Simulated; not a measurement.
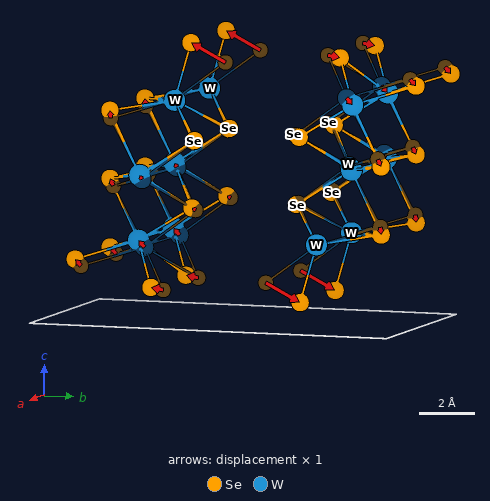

A relaxation of a slab of composition W$_{3}$Se$_{7}$ (cut from the P6_3/mmc phase). The starting structure is drawn faded, the final one solid; red arrows show the displacements, at their true length.

A ball-and-stick model of the 2 × 1 repeat of the cell, outlined in the plane, without the vacuum (origin shifted), seen slightly off an axis.

Case: (1 0 1) slab, atoms relaxed. The slab is the (1 0 1) face of WSe2.

Level of theory: DFT PBEsol, scalar-relativistic, plane waves, PAW.

The input:
```yaml
crystal:
  lattice:
    - [3.2711503925, 0.0, 0.0]
    - [-1.6355751962, 13.5207768413, 0.0]
    - [0.0, 0.0, 23.5498361009]
  atoms:
    - { symbol: Se, position: [0.2093066358, 0.4186132716, 0.318473554] }
    - { symbol: Se, position: [0.8345928058, 0.6691856117, 0.3286551806] }
    - { symbol: Se, position: [0.0882510926, 0.1765021853, 0.3482591397] }
    - { symbol: W, position: [0.6560954378, 0.3121908757, 0.3725742653] }
    - { symbol: W, position: [0.9097537246, 0.8195074493, 0.3921782245] }
    - { symbol: Se, position: [0.4775980698, 0.9551961397, 0.41649335] }
    - { symbol: Se, position: [0.7312563566, 0.4625127133, 0.4360973092] }
    - { symbol: Se, position: [0.3565425267, 0.7130850533, 0.4462789357] }
    - { symbol: Se, position: [0.6102008135, 0.2204016269, 0.4658828949] }
    - { symbol: W, position: [0.1780451587, 0.3560903173, 0.4901980204] }
    - { symbol: W, position: [0.4317034455, 0.8634068909, 0.5098019796] }
    - { symbol: Se, position: [0.9995477906, 0.9990955813, 0.5341171051] }
    - { symbol: Se, position: [0.2532060775, 0.5064121549, 0.5537210643] }
    - { symbol: Se, position: [0.8784922475, 0.756984495, 0.5639026908] }
    - { symbol: Se, position: [0.1321505343, 0.2643010686, 0.58350665] }
    - { symbol: W, position: [0.6999948795, 0.399989759, 0.6078217755] }
    - { symbol: W, position: [0.9536531663, 0.9073063326, 0.6274257347] }
    - { symbol: Se, position: [0.5214975115, 0.0429950229, 0.6517408603] }
    - { symbol: Se, position: [0.7751557983, 0.5503115966, 0.6713448194] }
    - { symbol: Se, position: [0.4004419683, 0.8008839366, 0.681526446] }
basis:
  ecutwfc: 420
kpoints:
  mp_grid: { grid: [8, 2, 1] }
hamiltonian:
  xc: pbesol
scf:
  occupations: { method: gaussian, width: 0.05 }
output:
  forces: true
  eigenvalues: true
  write_density: true
  write_potential: true
  elf: true
  volumetric_format: npy
relax:
  adjacent_minimum: "off"
  f_tol: 0.02
  max_steps: 60
efield:
  axis: 3
  dipole_correction: true
  ramp_width: 0.04
```

Command:
```bash
dft run input.yaml --threads 2 --pin off --max-ram 5120MiB --backend cpu --events-out ev --progress --plain --runs-dir out
```

> Which element moves most?

Selenium: up to 1.52 Å, against 0.35 Å for tungsten.

> What did the optimiser do to the structure, and how much energy did it gain?

The energy falls by 2.544 eV per cell of the calculation in 12 accepted moves (13 points after the start). Largest force component: 2.4 eV/Å at the start, 0.011 eV/Å at the end. The line search rejected the trial step at point 11 of the run, counted from 0. The largest moves relative to the structure's centre, 1.52 Å, are those of Se2 and Se19. Se19 goes at 65° to the normal (+c side). Largest moves by element: Se 1.52 Å, W 0.35 Å. The cell stays as it was. Some distances before and after: Se13–Se19 3.271 → 3.825 Å, Se9–Se12 3.770 → 3.352 Å, Se15–Se18 3.770 → 3.357 Å, Se2–W5 2.524 → 2.272 Å. Among the angles between lasting bonds that change: Se15–W16–Se19 136.1° → 108.1°, Se13–W16–Se19 80.8° → 106.4°, Se13–W16–Se15 136.1° → 145.5°.

The PBEsol relaxation behind this (20 atoms in its input) took 50 min of wall time on 2 threads of Intel Xeon at 2.5 GHz (Skylake/Cascade Lake), with a peak memory of 3 GiB. The host was shared, so the time is rough. The program was a development build.
